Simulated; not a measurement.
System: Rh.

```xyz
1
Lattice="-1.8644 -1.8635 0.0163 -1.8787 0.0306 -1.8883 0.0472 -1.8944 -1.9049" Properties=species:S:1:pos:R:3 pbc="T T T"
Rh   -0.9322   -0.9318    0.0082
```

Space group P-1; changed on purpose from its base cell (cell strained at random at fixed volume); computed pressure about −8 GPa in this cell.

Level of theory: Kohn-Sham DFT of a periodic cell, PBEsol with D3(BJ)-ATM, spin-orbit coupling, built-in PAW.

> Predict the valence pseudo-density and electron localisation function between the atoms.

Rh–Rh (2.64 Å): the density is about 0.4 e/Å³ at the midpoint; the ELF is about 0.25 at the midpoint: no localised pair shows between them.

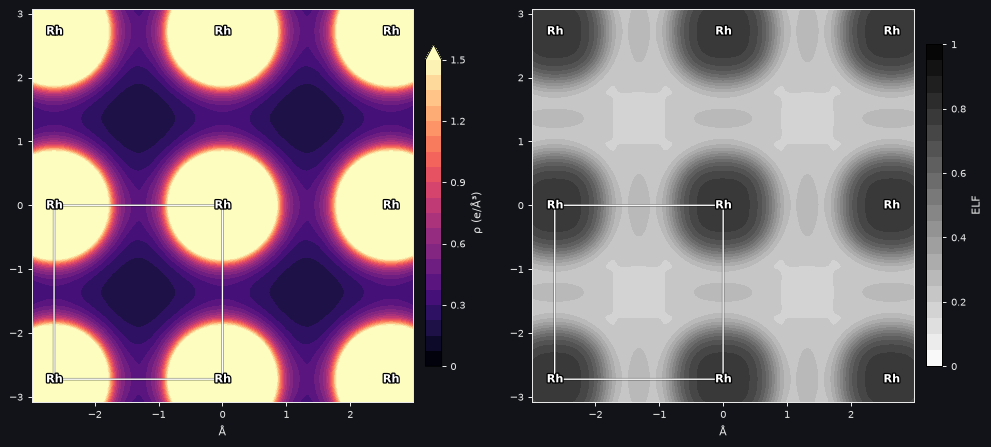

Computed valence pseudo-density and electron localisation function on the (011) plane of the conventional cell, in this order. 

In a PAW calculation such maps are meaningful between the atoms, not at the nuclei.

Cost: the run behind this took 41 s of wall time on one thread of Arm Neoverse V1, with a peak memory of 0.47 GiB. The host was shared, so the time is rough. The program was a development build.
